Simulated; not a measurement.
## LuPd$_{3}$: an electron-density study

Space group Pm-3m; the calculation finds a residual pressure of about 7 GPa at this fixed cell.

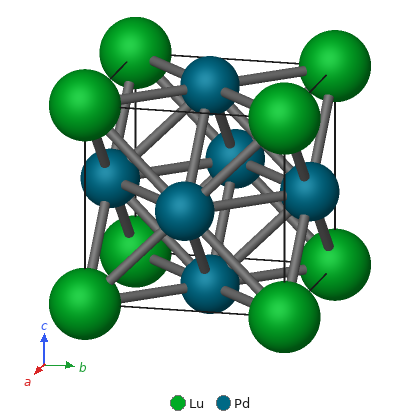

The conventional cell.

```xyz
4
Lattice="4.0290 0.0000 0.0000 0.0000 4.0290 0.0000 0.0000 0.0000 4.0290" Properties=species:S:1:pos:R:3 pbc="T T T"
Lu    0.0000    0.0000    0.0000
Pd    0.0000    2.0145    2.0145
Pd    2.0145    0.0000    2.0145
Pd    2.0145    2.0145    0.0000
```

Level of theory: DFT PBE, scalar-relativistic, plane waves, PAW.

Core electrons are frozen (PAW), so the maps are meaningful between the atoms, not at the nuclei.

Part 1: Bonding charge

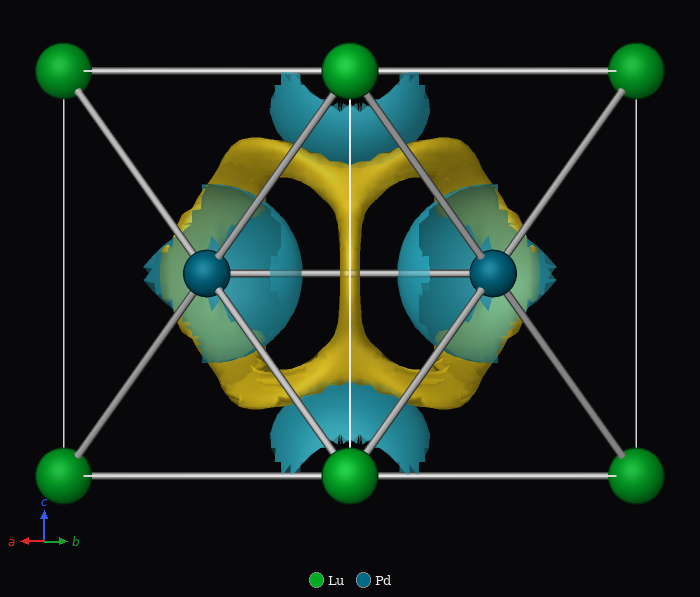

*Density of the crystal less the sum of free-atom densities: yellow surfaces at +0.05 and cyan ones at −0.05 e/Å³, in the conventional cell seen along [110] (the regions close to the nuclei are left out). Cores are masked to 1.0 Å (Lu) and 0.9 Å (Pd).*

> Describe the bonding charge.

Lu–Pd (2.85 Å): Δρ is +0.03 e/Å³ at the midpoint. Pd–Pd (2.85 Å): Δρ is +0.05 e/Å³ at the midpoint. Over the whole cell, outside the masked cores, the largest gain, 0.05 e/Å³, lies 1.6 Å from a palladium nucleus and 2.2 Å from a lutetium one, and the largest loss lies at the edge of the masked core of Pd. In all about 0.34 e an atom is rearranged against the free atoms.

Part 2: Moving an atom

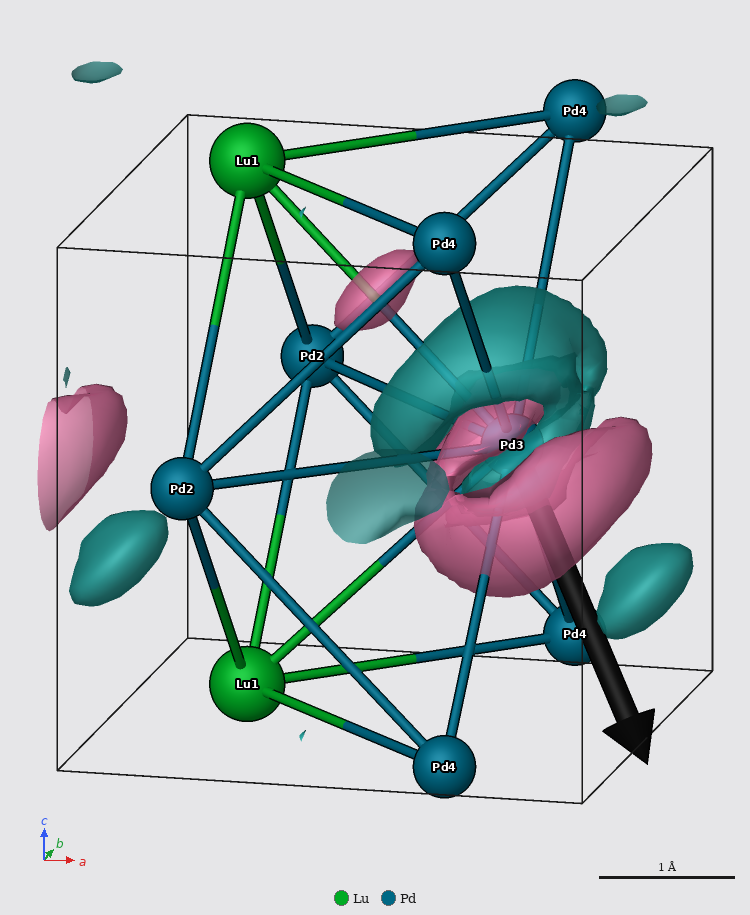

Pd3 was moved by 0.05 Å roughly along [1 0 −2] in the axes of the cell drawn (arrow, not to scale). Change of the density less the rigid motion of the neutral atom's own density: teal surfaces at +0.005 and pink ones at −0.005 e/Å³, in the cell of the calculation (origin moved) seen slightly off an axis.

> How do the electrons respond beyond following the atom?

About 0.05 e is rearranged in the cell. Outside the cores the largest gain lies at the edge of the masked core of Pd, and the largest loss lies there too, on other sides.

> How much does the computed force on the atom change?

The force on it changes by 0.39 eV/Å along the move, against it: a stiffness of about 7.8 eV/Å² for this sublattice shift.

Part 3: Change of volume

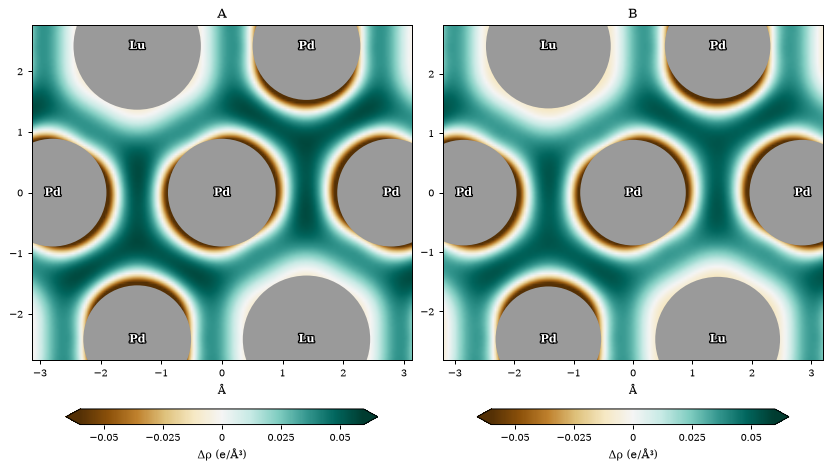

LuPd$_{3}$: deformation density on the (111) plane of the conventional cell at two volumes, with the same fractional coordinates and one colour scale. Grey discs cover the cores. Panel A has 94 % of the volume of panel B.

> How do bonds, bonding charge and pressure respond to this change of volume?

From B to A, Lu–Pd goes from 2.85 to 2.79 Å, and Δρ at its midpoint from +0.027 to +0.030 e/Å³. From B to A, Pd–Pd goes from 2.85 to 2.79 Å, and Δρ at its midpoint from +0.051 to +0.054 e/Å³. The pressure is 7 GPa in B and 18 GPa in A. The rearranged charge is 0.34 e an atom in B and 0.34 e in A.

Part 4: Putting it together

The two pressures give a mean stiffness −ΔP/Δln V of about 193 GPa over this range, with the atoms held at their fractional positions.

Run times: 3 timed runs behind this (inputs of 4 atoms) took 20 s to 2.5 min of wall time each, on one thread of Arm Neoverse V1. Launch command: `dft run input.yaml --threads 1 --pin off --max-ram 2560MiB --backend cpu --events-out ev --progress --plain --runs-dir out`. The hosts were shared, so the times are rough. The program was a development build.
